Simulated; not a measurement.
# Ta2CS2 (P-3m1): band structure with LDA

Aim: the band structure of Ta2CS2 with LDA.

Everything below comes from runs of the program. Logs are shortened: lines on timing, memory, paths and dates and some standing lists are left out, and cuts for length are marked.

## Step 1: The structure

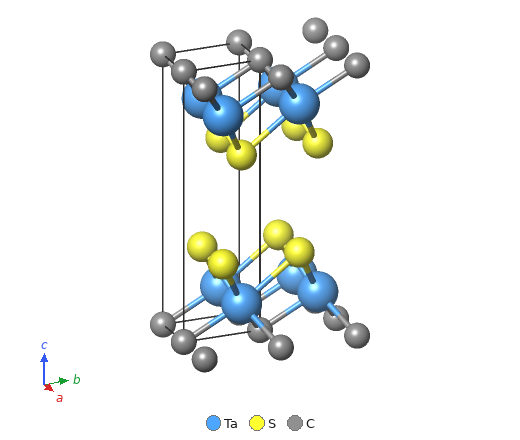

The structure, seen slightly off an axis (tantalum blue, sulfur yellow, carbon grey).

The cell comes from a database or a generator and needn't be the stable form of this composition.

## Step 2: Band structure, LDA

The input, input.yaml:

```yaml
crystal:
  lattice:
    - [3.2867645185, 0.0, 0.0]
    - [-1.6433822592, 2.8464215693, 0.0]
    - [0.0, 0.0, 8.82369465]
  atoms:
    - { symbol: Ta, position: [0.3333333333, 0.6666666667, 0.13417492] }
    - { symbol: Ta, position: [0.6666666667, 0.3333333333, 0.86582508] }
    - { symbol: S, position: [0.6666666667, 0.3333333333, 0.31588066] }
    - { symbol: S, position: [0.3333333333, 0.6666666667, 0.68411934] }
    - { symbol: C, position: [0.0, 0.0, 0.0] }
hamiltonian:
  xc: lda
  pseudopotentials: { kind: paw }
kpoints:
  mp_grid: { grid: [9, 9, 3] }
  band_path:
    path:
      - [[0.0, 0.0, 0.0], [0.5, 0.0, 0.0], [0.3333333333, 0.3333333333, 0.0], [0.0, 0.0, 0.0], [0.0, 0.0, 0.5], [0.5, 0.0, 0.5], [0.3333333333, 0.3333333333, 0.5], [0.0, 0.0, 0.5]]
      - [[0.5, 0.0, 0.5], [0.5, 0.0, 0.0]]
      - [[0.3333333333, 0.3333333333, 0.0], [0.3333333333, 0.3333333333, 0.5]]
    npoints: 14
scf:
  occupations: { method: gaussian, width: 0.1 }
  n_extra_bands: 12
output:
  forces: true
  stress: true
  eigenvalues: true
  fatbands: false
  write_density: true
  write_potential: true
  elf: true
  volumetric_format: npy
```

Potentials or basis: built-in PAW.

The run is started by

```bash
$ dft run input.yaml --threads 2 --pin off --max-ram 5632MiB --backend cpu --events-out ev --progress --plain --runs-dir out
```

Standard output:

```text
Warning: RAYON_NUM_THREADS=2 ignored (pool sized by the plan → 2); use --threads N
scf.n_extra_bands = 12 over 21 filled bands (N_el = 42.0): the run solves 33 bands
Engine: dft, aarch64-unknown-linux-gnu
Pseudopotentials: kind: paw
Pseudopotential: Ta, paw, valence charge 13, recommended cutoff 420 eV (normal), Ta.paw
Pseudopotential: S, paw, valence charge 6, recommended cutoff 420 eV (normal), S.paw
Pseudopotential: C, paw, valence charge 4, recommended cutoff 420 eV (normal), C.paw
Functional definition: SPW92
  exchange = slater_x
  correlation = pw_c
Crystal: 5 atoms, lattice volume = 82.550 Å³
Basis set: ecut = 420 eV, 1625 PW (Γ)
Bands: 33, of which v1, the nominal top of the filled ones, is band 21 counted from 1 (20 counted from 0)
Symmetry: 12 space group operations
Space group: P-3m1 (ITA 164), of the structure as read, at distance tolerance 4.4e-5 Å
k-points: 31 of 243
Non-local potential: Ta, projectors of the file, l = 0: 3, l = 1: 2, l = 2: 2, l = 3: 1
Non-local potential: S, projectors of the file, l = 0: 2, l = 1: 2, l = 2: 2
Non-local potential: C, projectors of the file, l = 0: 2, l = 1: 2, l = 2: 1
PAW form: soft (Blöchl's): semilocal exchange-correlation on the pseudo side does not see the compensation charge
PAW frozen core: Ta, regenerated for the run's functional, and the local potential with it (the file was generated under x = pbe(κ = 0.804, μ = 0.2195149727645171), c = pbe(β = 0.06672455060314922))
PAW frozen core: S, regenerated for the run's functional, and the local potential with it (the file was generated under x = pbe(κ = 0.804, μ = 0.2195149727645171), c = pbe(β = 0.06672455060314922))
PAW frozen core: C, regenerated for the run's functional, and the local potential with it (the file was generated under x = pbe(κ = 0.804, μ = 0.2195149727645171), c = pbe(β = 0.06672455060314922))
PAW one-centre angular grid: Ta, 590 points (default); XC on 64 Gauss nodes
PAW one-centre angular grid: S, 110 points (default); XC on 64 Gauss nodes
PAW one-centre angular grid: C, 110 points (default); XC on 64 Gauss nodes
Initial density: superposition of atomic densities (neutral atoms: chi_scale 0, normalization atom), corrected by the library's trained network
Initial wavefunctions: pseudopotential atomic-orbital guess
Functional: x = slater, c = lda
SCF iter   1: F=—  HF=-21352.323610 eV  |F-HF|=—  |Δ(HF+E_count)|=         —  Δρ=1.05e-2  dr2=4.29e-1  ethr=1.77e-3  ⟨swp⟩=6.1  Hψ=4961  notcnv=0  defer=6
preconditioner: auto → LDOS  [metal: Δε(μ)=0.042 eV  Ē_g=10.234 eV  σ=0.100 eV  W_gap=0.23  n_scr=24 (ndim 8)  ℏωp=20.8 eV  f_vac=0.031  D(μ)=0.99/eV (n_scr^D=4)  β→1.0]
SCF iter   2: F=—  HF=-21352.331193 eV  |F-HF|=—  |Δ(HF+E_count)|=   7.58e-3  Δρ=1.03e-2  dr2=4.18e-1  ethr=1.02e-3  ⟨swp⟩=2.9  Hψ=1586  notcnv=0  defer=147
SCF iter   3: F=—  HF=-21352.271250 eV  |F-HF|=—  |Δ(HF+E_count)|=   5.99e-2  Δρ=1.53e-3  dr2=6.63e-3  ethr=9.96e-4  ⟨swp⟩=2.1  Hψ=1284  notcnv=0  defer=147
SCF iter   4: F=—  HF=-21352.270050 eV  |F-HF|=—  |Δ(HF+E_count)|=   1.20e-3  Δρ=3.98e-4  dr2=1.14e-4  ethr=1.58e-5  ⟨swp⟩=2.0  Hψ=1226  notcnv=0  defer=142
SCF iter   5: F=—  HF=-21352.270034 eV  |F-HF|=—  |Δ(HF+E_count)|=   1.57e-5  Δρ=7.23e-5  dr2=4.04e-6  ethr=2.72e-7  ⟨swp⟩=2.1  Hψ=1304  notcnv=0  defer=142
SCF iter   6: F=—  HF=-21352.270037 eV  |F-HF|=—  |Δ(HF+E_count)|=   2.44e-6  Δρ=2.08e-5  dr2=3.38e-7  ethr=9.63e-9  ⟨swp⟩=2.5  Hψ=1499  notcnv=0  defer=142
SCF iter   7: F=-21352.270037 eV  HF=-21352.270037 eV  |F-HF|=2.06e-9  |Δ(HF+E_count)|=   4.11e-8  Δρ=4.07e-6  dr2=8.82e-9  ethr=2.38e-10  ⟨swp⟩=16.4  Hψ=7672  notcnv=0
SCF 1 converged in 7 iterations: F = -21352.270037 eV  dr2 = 8.82e-9
NSCF: frozen V_eff on 129 k-points
SCF converged after 7 iterations
Free energy (F): -21352.270037 eV
Harris-Foulkes:  -21352.270037 eV  (|F-HF|=2.06e-9)
Internal energy: -21352.265138 eV  (E = F + TS)
E sigma→0 (E₀):  -21352.267588 eV
Entropy (-TS):   -0.004898 eV (-0.980 meV/atom)
Fermi energy:    11.885466 eV
--- Per-component energies (eV) ---
  E_band       = -341.021703
  E_kinetic    = 1035.763506
  E_local      = -3463.130647  (includes V_loc(G=0)·N_el)
  E_nonlocal   = 126.445833
  E_hartree    = 1429.787412
  E_xc         = -675.483208
  E_vxc        = -644.960762  (∫ρ·V_xc dr)
  E_paw        = -17526.872257  (= ΣΔE_a)
  E_vpaw       = -254.718255  (= ΣTr[D̂ρ^β])
  E_aug_tail   = 0.000354  (compensation charges beyond the density's cutoff)
  E_ewald      = -2279.663165
  E_core_change = 0.887033  (= ΣΔE_core)
  E_smearing   = -0.004898  (= −TS)
  E_closure    = -0.000000  (closes the sum)
  Σ components = -21352.270037   (vs F -21352.270037, Δ=0.00e0)
--- Forces (eV/Å), atoms counted from 1 ---
  atom   1  Ta     0.00000000    -0.00000000    -0.43798456
  atom   2  Ta    -0.00000000     0.00000000     0.43798456
  atom   3  S      0.00000000    -0.00000000    -0.17571197
  atom   4  S     -0.00000000     0.00000000     0.17571197
  atom   5  C     -0.00000000    -0.00000000    -0.00000000
  max |Σ_I F_I| component: 1.85e-17 eV/Å
--- Stress (GPa, compression-positive) ---
       -8.096953       0.000000       0.000000
       -0.000000      -8.096953       0.000000
        0.000000       0.000000      -5.841155
  P = ⅓ Tr σ = -7.3450 GPa (-73.450 kbar)
--- Band table (eV; the first three rows and the last of 31) ---
  k-point 0: bands = ["-56.5546", "-56.5170", "-23.3173", "-22.9749", "-22.9749", "-22.9014", "-22.9014", "-22.8749", "-2.5208", "-1.7244", "0.2586", "5.0105", "7.0864", "7.0864", "7.5477", "9.7218", "9.7218", "10.7551", "11.2184", "11.2184", "11.7673", "11.7673", "11.7849", "13.7429", "13.7429", "14.0467", "15.0690", "15.0690", "16.5870", "18.4031", "18.7640", "18.7640", "20.0216"]
  k-point 1: bands = ["-56.5546", "-56.5170", "-23.3173", "-22.9749", "-22.9749", "-22.9014", "-22.9014", "-22.8749", "-2.4417", "-1.8679", "0.3725", "4.7690", "7.0847", "7.0847", "8.2278", "9.7371", "9.7371", "9.8103", "11.2253", "11.2253", "11.7238", "11.7238", "12.1404", "13.7430", "13.7430", "14.0097", "15.1155", "15.1155", "17.1296", "18.5143", "18.7564", "18.7564", "19.6535"]
  k-point 2: bands = ["-56.5516", "-56.5160", "-23.3053", "-23.0331", "-22.9906", "-22.9374", "-22.9055", "-22.8639", "-2.3073", "-1.5955", "0.2677", "5.2690", "6.5173", "7.1982", "8.1501", "8.9107", "9.7396", "10.1001", "10.5893", "10.8240", "11.3153", "12.2912", "12.4440", "13.7314", "14.0574", "14.6261", "15.0252", "15.0967", "17.1733", "18.2622", "18.7254", "19.3566", "20.5044"]
  k-point 30: bands = ["-56.5164", "-56.5164", "-23.2855", "-23.2706", "-23.2706", "-23.0968", "-22.9378", "-22.9378", "-0.3537", "-0.3537", "0.8012", "5.9836", "5.9836", "6.7999", "6.9166", "8.1243", "8.1690", "8.1690", "8.6807", "8.6807", "12.8277", "12.8277", "12.9857", "14.9423", "14.9423", "15.0611", "16.9960", "17.4610", "17.6568", "17.6568", "20.1093", "20.1093", "21.0201"]
```

Run time: 6.4 s. Hardware: 2 threads of Arm Neoverse V1, shared host; peak memory 0.45 GiB.

Results:

| Property | Result |
| --- | --- |
| Free energy | -21352.2700 eV |
| Pressure | -7.3 GPa |
| Largest force | 0.438 eV/Å |
| Band gap on the k mesh | none (metal or under the smearing width) |

Forces on the atoms (eV/Å):
```
Ta   0.000  0.000 -0.438
Ta   0.000  0.000  0.438
S    0.000  0.000 -0.176
S    0.000  0.000  0.176
C    0.000  0.000  0.000
```

Stress tensor (GPa, compression positive):
```
-8.10  0.00  0.00
 0.00 -8.10  0.00
 0.00  0.00 -5.84
```

Levels at the corners of the path, in eV from the Fermi level:
| point | band 18 | band 19 | band 20 | band 21 | band 22 | band 23 | band 24 | band 25 |
| --- | --- | --- | --- | --- | --- | --- | --- | --- |
| Γ | -1.13 | -0.67 | -0.67 | -0.12 | -0.12 | -0.10 | 1.86 | 1.86 |
| M | -2.41 | -2.26 | -2.06 | -1.53 | 1.74 | 2.43 | 3.00 | 3.21 |
| K | -3.73 | -3.17 | -3.17 | 0.90 | 0.91 | 0.91 | 3.06 | 3.06 |
| Γ | -1.13 | -0.67 | -0.67 | -0.12 | -0.12 | -0.10 | 1.86 | 1.86 |
| A | -2.14 | -0.66 | -0.66 | -0.18 | -0.18 | 0.33 | 1.86 | 1.86 |
| L | -2.50 | -2.43 | -2.00 | -1.42 | 1.68 | 2.43 | 2.93 | 3.18 |
| H | -3.71 | -3.22 | -3.22 | 0.95 | 0.95 | 1.18 | 3.03 | 3.06 |
| A | -2.14 | -0.66 | -0.66 | -0.18 | -0.18 | 0.33 | 1.86 | 1.86 |
| L | -2.50 | -2.43 | -2.00 | -1.42 | 1.68 | 2.43 | 2.93 | 3.18 |
| M | -2.41 | -2.26 | -2.06 | -1.53 | 1.74 | 2.43 | 3.00 | 3.21 |
| K | -3.73 | -3.17 | -3.17 | 0.90 | 0.91 | 0.91 | 3.06 | 3.06 |
| H | -3.71 | -3.22 | -3.22 | 0.95 | 0.95 | 1.18 | 3.03 | 3.06 |

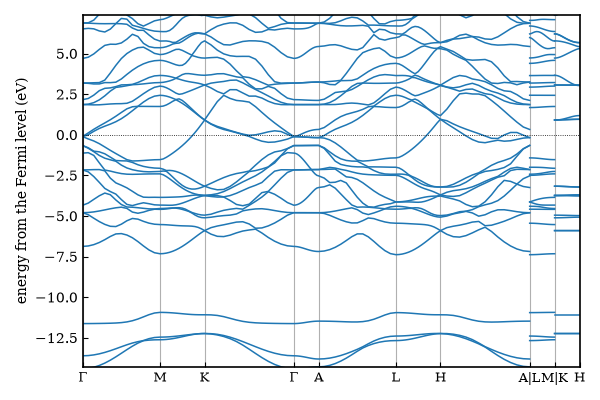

Bands along the path. Deeper bands lie below the picture.

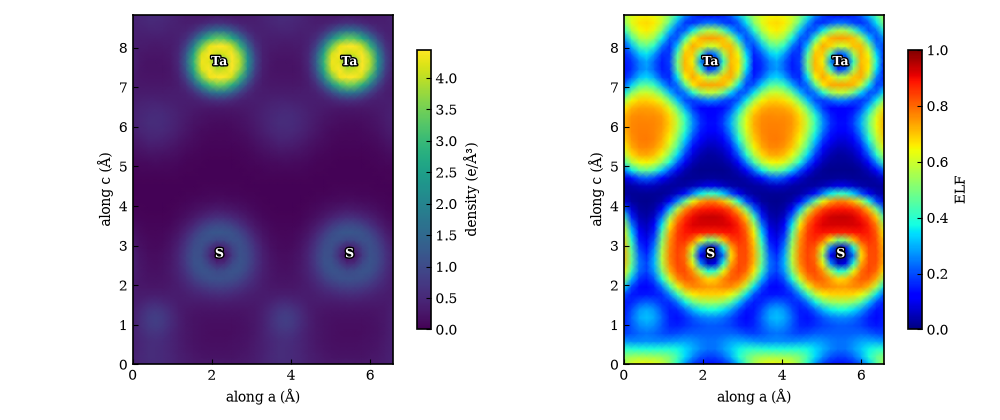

Density (left) and ELF (right) in the ac plane at y = 0.333 (fractional), which holds Ta and S. Only atoms in the plane are labelled. Both are smooth pseudo-fields of the valence electrons: close to the nuclei they are not physical.

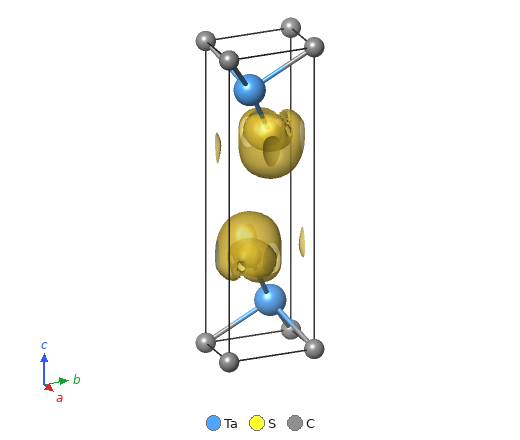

Surface of ELF = 0.81, just under the lower of the main maxima, in one cell; it is cut at the cell's faces.

The highest ELF values outside the cores: 0.94 beside S, off the lines to its neighbours, 0.9 Å from S; 0.87 on the S–Ta line, 0.8 Å from S; 0.78 in the shell around C, 0.7 Å from C.

Caveat: spin-orbit coupling is left out, which moves the levels of the heavy elements.
